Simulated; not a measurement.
## Electronic structure of Al3GaN4 in real space

The calculation's input:

```
crystal:
  lattice:
    - [4.4069948404, 0.0, 0.0]
    - [0.0, 4.4069948404, 0.0]
    - [0.0, 0.0, 4.4069948404]
  atoms:
    - { symbol: Al, position: [0.5033730181, 0.5033730181, 0.0117799997] }
    - { symbol: Al, position: [0.5033730181, 0.0117799997, 0.5033730181] }
    - { symbol: Al, position: [0.0117799997, 0.5033730181, 0.5033730181] }
    - { symbol: Ga, position: [-0.0098255777, -0.0098255777, -0.0098255777] }
    - { symbol: "N", position: [0.7480133467, 0.7480133467, 0.2653546433] }
    - { symbol: "N", position: [0.7480133467, 0.2653546433, 0.7480133467] }
    - { symbol: "N", position: [0.2653546433, 0.7480133467, 0.7480133467] }
    - { symbol: "N", position: [0.2518411806, 0.2518411806, 0.2518411806] }
basis:
  ecutwfc: 420
kpoints:
  mp_grid: { grid: [6, 6, 6] }
hamiltonian:
  xc: pbesol
scf:
  occupations: { method: gaussian, width: 0.05 }
output:
  forces: true
  stress: true
  eigenvalues: true
  write_density: true
  write_potential: true
  elf: true
  volumetric_format: npy
```

Run with:

```sh
dft run input.yaml --threads 2 --pin off --max-ram 5120MiB --backend cpu --events-out ev --progress --plain --runs-dir out
```

Below, planes, directions and counts refer to the conventional cell (a = 6.23 Å, b = 6.23 Å, c = 7.63 Å, α = 90.00°, β = 90.00°, γ = 120.00°).

Space group R3m; a cell that goes back to a database of computed crystals (as listed there, or changed since), not necessarily the ambient phase; not relaxed (largest force 1.0 eV/Å).

These are results of DFT PBEsol, scalar-relativistic, plane waves, PAW, not measurements.

In a PAW calculation such maps are meaningful between the atoms, not at the nuclei.

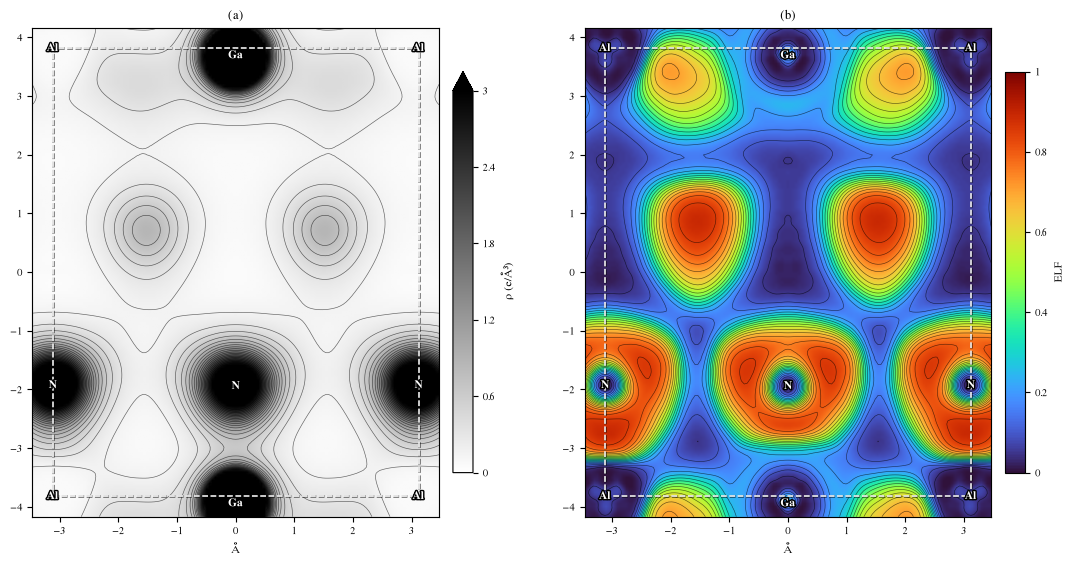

Figure 1. (a) valence electron density; (b) electron localisation function on the (100) plane of the conventional cell.

> Describe what can be read from this map.

- The plane passes through Al, Ga and N nuclei.
- Atoms just off the plane (Al, 0.9 Å away and N, 0.8 Å away) can leave unmarked features too.
- Al–N (1.89 Å): ρ at the midpoint is about 0.69 e/Å³; the ELF peaks at about 0.90 between the atoms: a polar covalent bond.
- Ga–N (2.00 Å): ρ is about 0.67 e/Å³ halfway; the ELF peaks at about 0.85 in the valence shell of N, 0.7 Å from its nucleus, and is about 0.45 at the midpoint.
- Between the atoms the lowest density in this plane is 0.04 e/Å³.

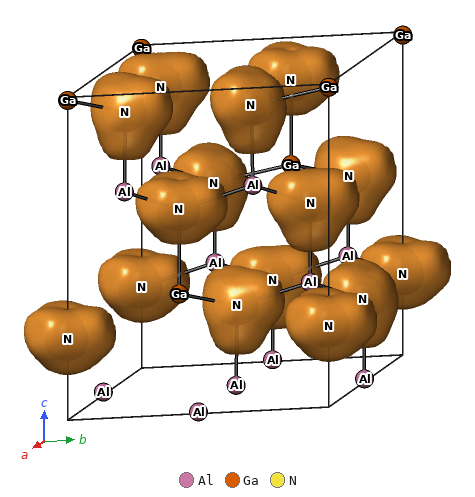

Figure 2. Isosurface of the ELF at 0.75 (orange), seen slightly off an axis. Only the valence region is drawn (cores and ρ < 0.01 e/Å³ removed). Sticks mark near contacts.

> Describe the localisation domains.

The surface consists of twelve regions on N in which the atom's valence shell and bonds are merged, counted in one cell of 24 atoms. Regions shared between cells count once. Along the contacts the grid gives the following. Ga–N (1.94 Å): the ELF peaks at about 0.80 in the valence shell of N, 0.7 Å from its nucleus, and is about 0.45 at the midpoint.

> Does the calculation make it a metal, or give it a gap?

It is gapped, with a Kohn–Sham gap of 3.2 eV on the k-point mesh, an upper bound to the gap of this method.

The PBEsol single point behind this (8 atoms in its input) needed 14 s of wall time on 2 threads of AMD EPYC (Zen 3), with a peak memory of 0.39 GiB. The host was shared with other jobs. The program was a development build.
